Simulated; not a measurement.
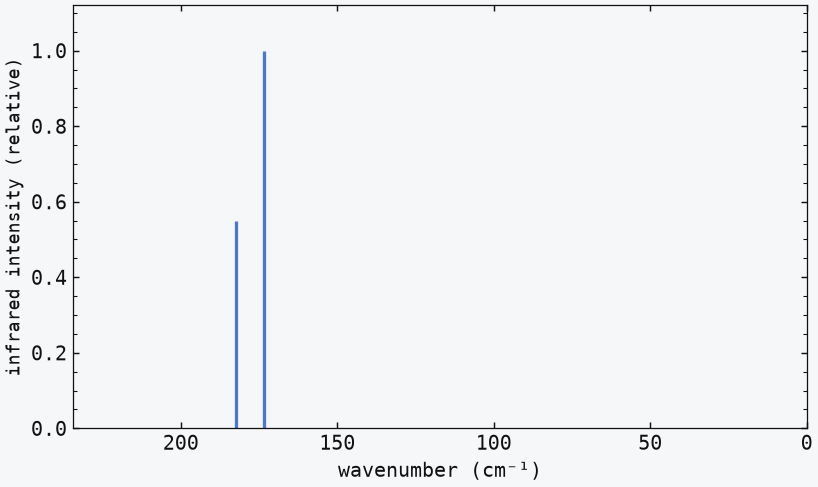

The plot gives the computed infrared spectrum of the zone-centre phonons. The spectrum is scaled to its strongest line. These are zero-field (TO) frequencies; inactive modes don't show.

Calculation: perturbation theory at the zone centre of a relaxed insulator, optical modes (intensities summed over a level), dielectric tensors and Born charges, a negative frequency is imaginary, spin-unpolarised plane waves. Level: PBEsol.

Q: For which of these solids was it computed?
A. MgSnO₃, R-3 (No. 148), 11.3 Å³/atom
B. KCl, P6_3/mmc (No. 194), 30.5 Å³/atom
C. KF, P6_3/mmc (No. 194), 18.7 Å³/atom

A: C, KF: strongest line at 173.3, highest clear line at 182.5 cm⁻¹. The others give: MgSnO₃, strongest line at 459.4, highest clear line at 522.8 cm⁻¹; KCl, strongest line at 132.9, highest clear line at 142.2 cm⁻¹.

For MgSnO₃, limits of the calculation: response not fully shown to be converged on the k mesh.

Time and hardware: 3 timed runs behind this (PBEsol phonon) took 64 s to 3.5 min of wall time each, on 2 to 4 threads of Intel Xeon at 2.5 GHz (Skylake/Cascade Lake). The hosts were shared with other jobs. The program was a development build.
